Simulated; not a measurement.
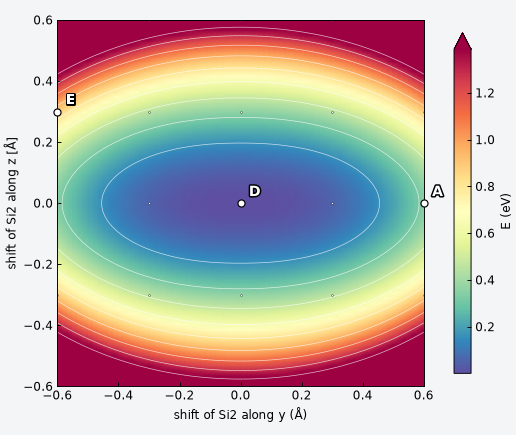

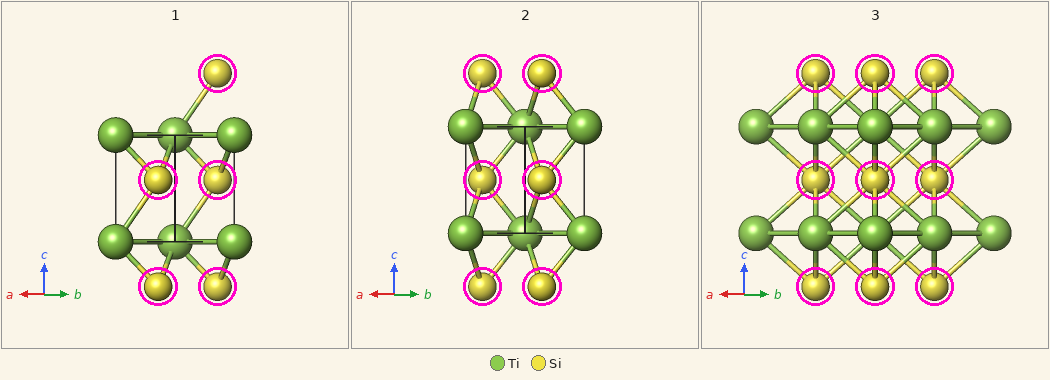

TiSi (Cmmm, No. 65; 2 atoms in the cell). Atom Si2 is moved over a plane while all other atoms and the cell stay fixed (its periodic images move with it) (x along [1 0 0], y along [0 1 0], z along [0 0 1] of the conventional cell). First axis: shift of Si2 along y. Second axis: shift of Si2 along z. The scan uses a 5 × 5 grid; 9 points were computed and 16 follow by symmetry. All energies are given in eV per cell relative to the lowest grid point. The reference cell is the one listed in the database, not relaxed at this level. Method: DFT PBEsol, scalar-relativistic, plane waves, PAW. Settings: cutoff 420 eV, k-mesh 18×18×12 in the order of the run's cell vectors, gaussian smearing 0.15 eV, no spin polarisation.

In the figure: a smooth colour map with a few white contour lines, dots at the grid points, one colour for all values above the top of the scale, lettered points. Between grid points the surface is interpolated. The numbered pictures are the structures at these points, in random order. Rings mark the moved atoms.

> Which structure belongs to which point?

A is structure 2: shift of Si2 along y = 0.6 Å, shift of Si2 along z = 0.0 Å, 0.34 eV; D is structure 3: shift of Si2 along y = 0.0 Å, shift of Si2 along z = 0.0 Å, 0.00 eV; E is structure 1: shift of Si2 along y = −0.6 Å, shift of Si2 along z = 0.3 Å, 0.89 eV.
